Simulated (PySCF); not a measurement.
# BiTe: a changed input and its effect

System: BiTe (2 atoms in the cell).
Method of run 1: Kohn-Sham DFT of a periodic cell in Gaussian orbitals, PBEsol, DZVP-MOLOPT-SR/GTH-PBE, no spin polarisation (PySCF 2.14.0).

The structure derives from an entry of the Crystallography Open Database. Its volume is 0.94 times that of the source entry. Text and figures count atoms from 1; the logs count them from 0 in places.

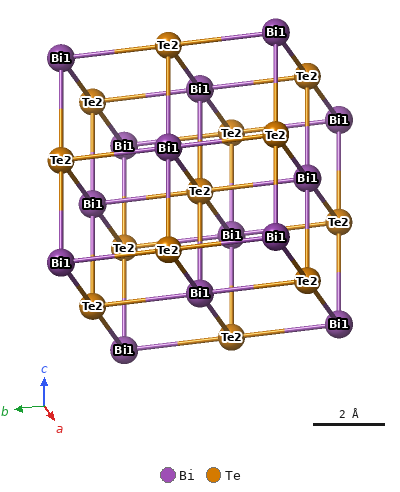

The input geometry (ball-and-stick view of the cell 4 times as large as that of the calculation, set on its symmetry axes, seen at an oblique angle; atoms are numbered from 1 in the order of the input).

## Input, run 1
```python
import json
import numpy as np
from pyscf.pbc import gto, scf, dft, df

cell = gto.Cell()
cell.a = '''
  0.0000000000    3.1689610617    3.1689610617
  3.1689610617    0.0000000000    3.1689610617
  3.1689610617    3.1689610617    0.0000000000'''
cell.atom = '''
Bi   0.0000000000    0.0000000000    0.0000000000
Te   3.1689610617    3.1689610617    3.1689610617'''
cell.unit = 'A'
cell.basis = {'Bi': 'DZVP-MOLOPT-SR-GTH-q5', 'Te': 'DZVP-MOLOPT-SR-GTH-q6'}
cell.pseudo = {'Bi': 'GTH-PBE-q5', 'Te': 'GTH-PBE-q6'}
cell.ke_cutoff = 50  # hartree
cell.exp_to_discard = 0.02
cell.precision = 1e-08
cell.space_group_symmetry = True
cell.symmorphic = False
cell.max_memory = 2940  # MB
cell.verbose = 4
cell.build()

res = {}
kpts = cell.make_kpts([8, 8, 8], space_group_symmetry=True, time_reversal_symmetry=True)
cell.space_group_symmetry = False  # the mesh holds the operations; no search on the supercells of the integral code
mf = dft.KRKS(cell, kpts, xc='pbesol')
mf = mf.multigrid_numint()
mf = mf.smearing(sigma=0.00183747, method='fermi')  # hartree
mf.conv_tol = 1e-07
mf.max_cycle = 60

mf.kernel()
res.update(converged=bool(mf.converged), e_tot=mf.e_tot, nelec=cell.nelectron, nao=cell.nao, mesh=list(map(int, cell.mesh)), a=cell.lattice_vectors().tolist(), coords=cell.atom_coords().tolist(),
           mo_energy=[np.real(x).tolist() for x in mf.mo_energy], mo_occ=[np.real(x).tolist() for x in mf.mo_occ])
res.update(e_free=mf.e_free, e_zero=mf.e_zero)
res.update(kpts=kpts.kpts_scaled_ibz.tolist(), weights=kpts.weights_ibz.tolist())
res['parts'] = {k: float(np.real(v)) for k, v in mf.scf_summary.items() if np.isscalar(v)}
json.dump(res, open('results.json', 'w'))
if not mf.converged:
    raise SystemExit('SCF not converged')

print('levels (eV)')
for i, kp in enumerate(res['kpts'][:40]):
    print('k %7.4f %7.4f %7.4f  ' % tuple(kp), ' '.join('%.3f' % (x * 27.211386) for x in res['mo_energy'][i][:11]))

mf = mf.to_khf()  # unfold to the whole mesh
kpts = mf.kpts
# Mulliken populations
dm, s = np.asarray(mf.make_rdm1()), np.asarray(mf.get_ovlp())
sites = cell.aoslice_by_atom()[:, 2:]
tot = np.einsum('kij,kji->i', dm, s).real / len(kpts)
res['mulliken'] = [cell.atom_charge(i) - tot[a0:a1].sum() for i, (a0, a1) in enumerate(sites)]
print('Mulliken charges', np.round(res['mulliken'], 5))
res['done'] = True
json.dump(res, open('results.json', 'w'))
```

Launched with:
```bash
OMP_NUM_THREADS=2 python -u run.py > log
```

Hardware: 2 threads of Arm Neoverse V2, 24 GiB of memory available, shared host.

## Output, shortened to warnings, some set-up lines, iterations and results (run 1)
```
k-points in IBZ                         weights
[...]
cycle= 1 E= -13.6730171280374  delta_E= -0.0451  |g|= 0.135  |ddm|= 15.3
cycle= 2 E= -13.6737449763327  delta_E= -0.000728  |g|= 0.0394  |ddm|= 1.23
cycle= 3 E= -13.6737789456293  delta_E= -3.4e-05  |g|= 0.0326  |ddm|= 0.294
cycle= 4 E= -13.6738011957496  delta_E= -2.23e-05  |g|= 0.000192  |ddm|= 0.115
cycle= 5 E= -13.6738012213419  delta_E= -2.56e-08  |g|= 3.11e-06  |ddm|= 0.000684
    sigma = 0.00183747  Optimized mu = 0.259917322192  entropy = 0.174705232645
nelec by numeric integration = 11.000000000000023
    Total E(T) = -13.673801220232  Free energy = -13.6741222358558  E0 = -13.6739617280439
Extra cycle  E= -13.673801220232  delta_E= 1.11e-09  |g|= 4.24e-06  |ddm|= 2.74e-05
converged SCF energy = -13.673801220232
levels (eV)
k  0.0000  0.0000  0.0000   -6.800 -0.683 4.448 4.448 4.448 9.502 9.502 9.502 11.903 11.903 11.903
k  0.5000  0.5000  0.0000   -4.874 -2.798 0.918 2.774 2.774 9.189 11.153 11.153 12.624 16.161 19.099
k  0.5000  0.5000  0.5000   -4.689 -4.317 5.024 5.024 5.539 6.200 6.321 6.321 15.789 17.208 17.224
k  0.6250  0.6250  0.0000   -5.297 -2.600 1.869 2.964 2.964 9.461 10.794 10.794 10.868 15.796 17.841
k  0.6250  0.6250  0.6250   -5.501 -3.325 4.840 4.840 5.276 6.693 6.764 6.764 14.455 15.193 15.193
k  0.7500  0.3750  0.3750   -4.506 -3.665 1.317 3.293 3.396 9.246 9.348 11.271 11.934 15.822 17.356
k  0.7500  0.5000  0.2500   -4.290 -3.851 1.672 1.672 5.497 6.807 11.451 11.451 12.975 12.975 17.937
k  0.7500  0.7500  0.0000   -6.055 -2.011 3.483 3.483 4.115 8.071 10.119 10.119 10.254 15.016 15.314
k  0.7500  0.7500  0.2500   -4.911 -3.490 2.264 3.480 3.595 8.878 8.921 10.158 11.494 16.575 17.993
k  0.7500  0.7500  0.3750   -4.548 -3.988 2.047 3.964 4.117 7.886 8.067 10.716 13.433 14.707 15.976
k  0.7500  0.7500  0.5000   -5.298 -3.263 2.415 4.708 4.906 6.965 7.157 10.625 13.410 14.321 15.397
k  0.7500  0.7500  0.7500   -6.225 -2.122 4.605 4.605 4.936 7.649 7.729 7.729 13.005 13.412 13.412
k  0.8750  0.5000  0.3750   -4.685 -3.243 1.118 2.390 3.732 9.170 10.024 11.460 12.272 16.125 17.133
k  0.8750  0.5000  0.5000   -4.898 -3.005 1.272 2.953 2.992 9.668 10.403 10.588 11.903 16.984 17.559
k  0.8750  0.6250  0.2500   -4.570 -3.804 1.870 2.622 5.346 6.730 9.816 11.208 13.117 13.691 17.411
k  0.8750  0.6250  0.3750   -4.533 -3.695 1.661 2.336 4.659 7.657 10.555 11.306 11.822 14.665 18.217
k  0.8750  0.6250  0.5000   -5.104 -3.051 2.067 2.583 3.920 8.760 10.208 10.514 11.187 16.222 17.357
k  0.8750  0.6250  0.6250   -5.582 -2.611 2.982 3.320 3.371 9.214 9.740 9.798 10.428 16.282 16.970
k  0.8750  0.7500  0.3750   -4.504 -4.105 2.775 2.861 5.338 6.519 9.300 9.564 13.670 14.228 18.028
k  0.8750  0.7500  0.5000   -5.195 -3.330 2.714 3.370 4.985 7.032 8.623 10.070 12.203 15.877 16.371
k  0.8750  0.7500  0.6250   -5.860 -2.471 3.114 4.254 4.476 7.690 8.066 10.141 11.355 14.835 15.467
k  0.8750  0.8750  0.0000   -6.617 -1.179 4.124 4.124 5.329 7.447 9.634 9.634 11.334 12.875 12.875
k  0.8750  0.8750  0.1250   -6.280 -1.872 3.937 3.990 5.379 6.848 9.138 9.169 11.319 14.029 14.046
[...]
```

The input of run 2 differs as follows (lines with − go, lines with + come):
```diff
-  0.0000000000    3.1689610617    3.1689610617
-  3.1689610617    0.0000000000    3.1689610617
-  3.1689610617    3.1689610617    0.0000000000'''
+  0.0000000000    3.2775706714    3.2775706714
+  3.2775706714    0.0000000000    3.2775706714
+  3.2775706714    3.2775706714    0.0000000000'''
-Te   3.1689610617    3.1689610617    3.1689610617'''
+Te   3.2775706714    3.2775706714    3.2775706714'''
```

Predict how the results change.

With the same functional and potentials, run 2 lies 15.7 meV per atom lower. The volume per atom goes from 31.82 to 35.21 Å³. The number of SCF iterations is the same.

## Output, shortened to warnings, some set-up lines, iterations and results (run 2)
```
k-points in IBZ                         weights
[...]
cycle= 1 E= -13.6737270934637  delta_E= -0.101  |g|= 0.159  |ddm|=   14
cycle= 2 E= -13.6747424701313  delta_E= -0.00102  |g|= 0.0635  |ddm|= 1.29
cycle= 3 E= -13.6747269182185  delta_E= 1.56e-05  |g|= 0.0648  |ddm|= 0.448
cycle= 4 E= -13.6748526326752  delta_E= -0.000126  |g|= 0.000166  |ddm|= 0.226
cycle= 5 E= -13.6748526512257  delta_E= -1.86e-08  |g|= 2.22e-06  |ddm|= 0.000571
    sigma = 0.00183747  Optimized mu = 0.214941086582  entropy = 0.23023160356
nelec by numeric integration = 11.000000000000012
    Total E(T) = -13.6748526504906  Free energy = -13.6752756941552  E0 = -13.6750641723229
Extra cycle  E= -13.6748526504906  delta_E= 7.35e-10  |g|= 3.15e-06  |ddm|= 2.04e-05
converged SCF energy = -13.6748526504906
levels (eV)
k  0.0000  0.0000  0.0000   -7.295 -2.270 3.491 3.491 3.491 8.042 8.042 8.042 10.924 10.924 10.924
k  0.5000  0.5000  0.0000   -5.682 -3.977 0.403 2.037 2.037 8.417 9.411 9.411 10.635 14.677 17.724
k  0.5000  0.5000  0.5000   -5.461 -5.160 4.026 4.026 4.287 5.014 5.267 5.267 14.232 15.556 16.064
k  0.6250  0.6250  0.0000   -6.018 -3.805 1.218 2.205 2.205 8.675 9.096 9.127 9.127 14.353 16.267
k  0.6250  0.6250  0.6250   -6.161 -4.327 3.863 3.863 4.074 5.449 5.660 5.660 13.132 14.019 14.019
k  0.7500  0.3750  0.3750   -5.359 -4.650 0.760 2.503 2.524 7.797 7.816 10.104 10.281 14.463 16.118
k  0.7500  0.5000  0.2500   -5.170 -4.822 1.076 1.076 4.357 5.602 9.792 9.792 11.751 11.751 16.189
k  0.7500  0.7500  0.0000   -6.648 -3.306 2.660 2.660 3.199 6.626 8.573 8.573 9.420 13.654 14.065
k  0.7500  0.7500  0.2500   -5.680 -4.494 1.572 2.669 2.699 7.461 7.497 8.527 10.511 15.090 16.731
k  0.7500  0.7500  0.3750   -5.361 -4.913 1.399 3.105 3.140 6.605 6.643 9.074 12.290 13.426 14.820
k  0.7500  0.7500  0.5000   -5.994 -4.306 1.735 3.766 3.831 5.788 5.815 9.042 12.216 13.257 13.974
k  0.7500  0.7500  0.7500   -6.789 -3.354 3.646 3.646 3.804 6.334 6.520 6.520 11.876 12.337 12.337
k  0.8750  0.5000  0.3750   -5.517 -4.320 0.582 1.706 2.842 7.683 9.052 9.808 10.369 14.794 15.520
k  0.8750  0.5000  0.5000   -5.692 -4.128 0.708 2.197 2.206 8.632 8.799 9.142 10.026 15.387 16.076
k  0.8750  0.6250  0.2500   -5.388 -4.770 1.252 1.887 4.239 5.540 8.239 9.551 11.947 12.526 15.939
k  0.8750  0.6250  0.3750   -5.373 -4.678 1.055 1.651 3.645 6.351 8.995 9.555 10.728 13.432 16.455
k  0.8750  0.6250  0.5000   -5.849 -4.152 1.396 1.877 3.008 7.350 8.813 9.039 9.793 14.760 15.780
k  0.8750  0.6250  0.6250   -6.246 -3.787 2.198 2.521 2.537 7.656 8.269 8.306 9.499 14.796 15.446
k  0.8750  0.7500  0.3750   -5.323 -5.003 2.031 2.092 4.229 5.375 7.825 8.031 12.534 13.007 16.711
k  0.8750  0.7500  0.5000   -5.910 -4.358 1.987 2.541 3.924 5.832 7.168 8.543 11.161 14.469 15.049
k  0.8750  0.7500  0.6250   -6.477 -3.659 2.345 3.335 3.479 6.317 6.767 8.649 10.358 13.646 14.023
k  0.8750  0.8750  0.0000   -7.132 -2.637 3.216 3.216 4.209 6.227 8.163 8.163 10.412 11.804 11.804
k  0.8750  0.8750  0.1250   -6.838 -3.172 3.059 3.081 4.285 5.620 7.721 7.777 10.386 12.869 12.899
[...]
```

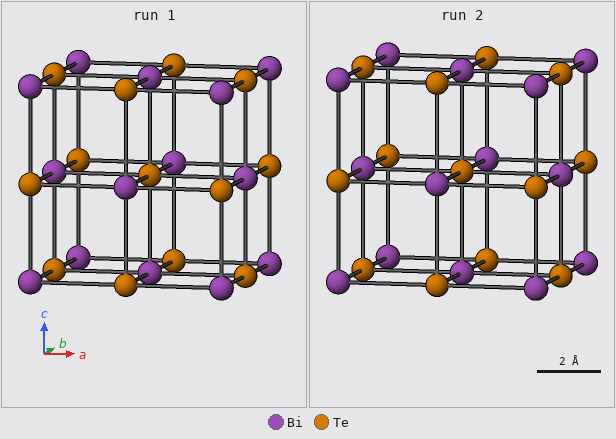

The two input geometries at one scale (ball-and-stick view of the cell 4 times as large as that of the calculation, set on its symmetry axes, seen slightly off an axis). No atom moves by more than 0.005 Å relative to the cell. The volume changes by +10.6 %, with a = b = c 6.338 → 6.555 Å (+3.4 %). Among the contacts that change: Bi–Te 3.169 → 3.278 Å.

## The two runs side by side

| quantity | run 1 | run 2 |
| --- | --- | --- |
| outcome | converged | converged |
| free energy per atom (eV) | −186.0459 | −186.0616 |
| energy per atom, smearing taken to zero (eV) | −186.0437 | −186.0587 |
| gap on the mesh (eV) | 0.00 | 0.00 |
| volume per atom (Å³) | 31.82 | 35.21 |
| SCF iterations | 5 | 5 |
| irreducible k-points | 29 | 29 |
| basis functions | 26 | 26 |
| wall time (shared host) | 1.9 min | 2.1 min |

For both runs: Spin–orbit coupling is left out, which matters for Bi.
